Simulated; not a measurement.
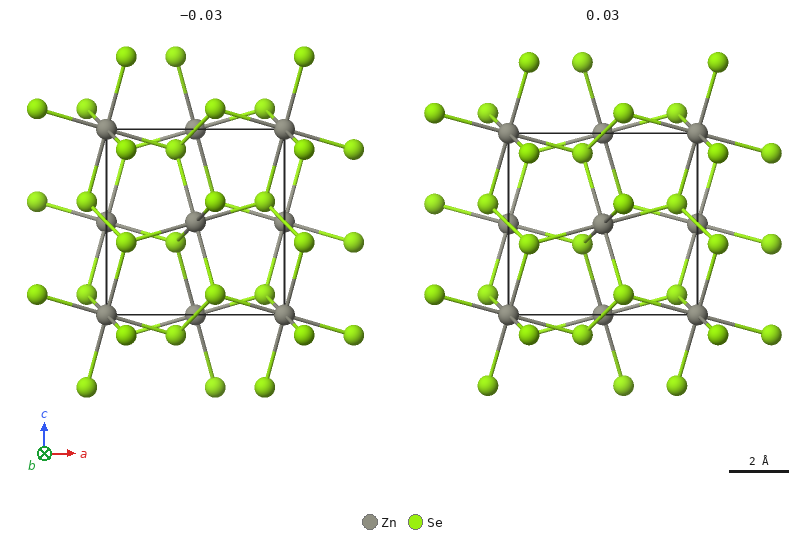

A crystal of ZnSe2 (set up in Pa-3), under uniaxial strain along a (b, c and atoms relaxed), with energies (extrapolated to zero smearing) counted from the relaxed crystal, which is the row at zero. The picture shows the first and the last member. A ball-and-stick model of the cell of the calculation, seen along the b axis.

Computed with an electronic-structure code: DFT PBEsol, scalar-relativistic, plane waves, PAW. Set-up: plane-wave cutoff 420 eV; k-point mesh 6 × 6 × 6; occupations gaussian; smearing width 0.02 eV; no spin polarisation; force threshold 0.008 eV/Å.

| strain | energy (meV/atom) | a (Å) | b (Å) | band gap (eV) |
| --- | --- | --- | --- | --- |
| −0.03 | 3.43 | 6.052 | 6.315 | 0.61 |
| −0.015 | 0.81 | 6.146 | 6.275 | 0.63 |
| 0.0 | 0.00 | 6.239 | 6.239 | 0.68 |
| 0.015 | ? | ? | ? | ? |
| 0.03 | 2.91 | 6.426 | 6.177 | 0.55 |

Question: Estimate the missing row from the others, and compare with the calculation.

Answer: A parabola through three neighbouring rows (−0.015, 0.0, 0.03) gives, with Lagrange weights, (−0.3333)(0.81) + (1.0000)(0.00) + (0.3333)(2.91) = 0.70 meV/atom. The calculation gives 0.76 meV/atom (a = 6.333 Å, b = 6.206 Å). The estimate is 0.06 meV/atom too low. For the gap a parabola through the rows −0.015, 0.0, 0.03 gives 0.65 eV, and the calculation 0.61 eV (semilocal gaps, lower than measured ones as a rule). From the first member to the last: Se–Zn 2.552 → 2.691 Å, Se–Zn 2.648 → 2.597 Å.

The whole series:

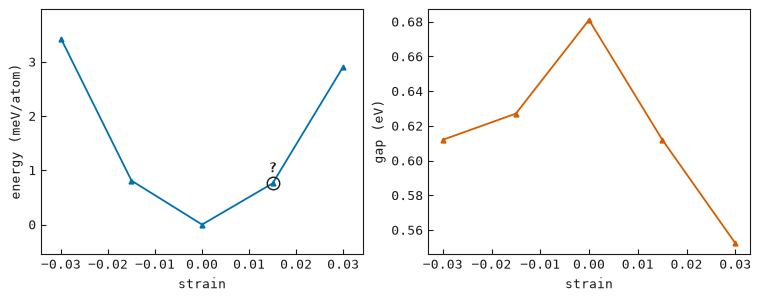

Whether another phase lies lower wasn't checked.

Wall time of the runs with 12 atoms in the input, where recorded: PBEsol single point, 15 s; PBEsol cell relaxation (4 runs), 3.2 to 3.4 min each. They ran on 2 threads of Arm Neoverse V2. Launch command: `dft run input.yaml --threads 2 --pin off --max-ram 5120MiB --backend cpu --events-out ev --progress --plain --runs-dir out`. This isn't a like-for-like benchmark. The hosts were shared, and the program was a development build.
